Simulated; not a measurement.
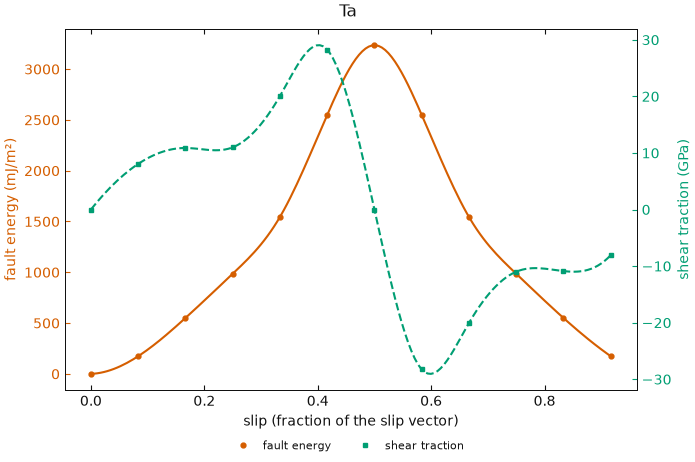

The picture above shows the fault energy and shear traction against slip for Ta, space group Im-3m (No. 229).

Cell as given: a = 2.860 Å, b = 2.860 Å, c = 9.341 Å, α = 90.00°, β = 90.00°, γ = 109.47°; 4 atoms.

Method: rigid slide of a crystal across a plane by tilting cell vector c, one fault a cell, unrelaxed, by plane-wave density functional theory with PAW datasets, free energies less that of the undisturbed cell; scalar-relativistic. Level: PBE, no spin polarisation.

| setting | value |
| --- | --- |
| wave cutoff | 420 eV |
| k mesh | 17×17×5 |
| occupations | Gaussian |
| smearing width | 0.15 eV |
| k shift | (0, 0, 0) (mesh steps) |
| start | as given |
| height of the cut | 0 (fraction of cell vector c) |
| slip vector | (1, -1) (multiples of cell vectors a and b) |

The points at slip 0.5833, 0.6667, 0.75, 0.8333 and 0.9167 follow from computed ones by symmetry.

Give the values behind the plot as a table.

```csv
slip (fraction of the slip vector),fault energy (mJ/m²),shear traction (GPa)
0.0000,0.0,0.00
0.0833,173.6,8.06
0.1667,550.2,10.88
0.2500,985.3,10.99
0.3333,1544.1,20.05
0.4167,2549.6,28.26
0.5000,3235.3,-0.01
0.5833,2549.6,-28.26
0.6667,1544.1,-20.05
0.7500,985.3,-10.99
0.8333,550.2,-10.88
0.9167,173.6,-8.06
```

Caveats: atoms far too close at some points of the scan; reference crystal is not relaxed.

Timing: 7 of the runs behind this (PBE single point; inputs of 4 atoms) needed 11 to 24 s of wall time each (median 17 s), on 2 threads of Intel Xeon Platinum 8259CL (Skylake/Cascade Lake). Launch command: `dft run input.yaml --threads 2 --pin off --max-ram 5120MiB --backend cpu --events-out ev --progress --plain --runs-dir out`. The hosts were shared with other jobs. The program was a development build.
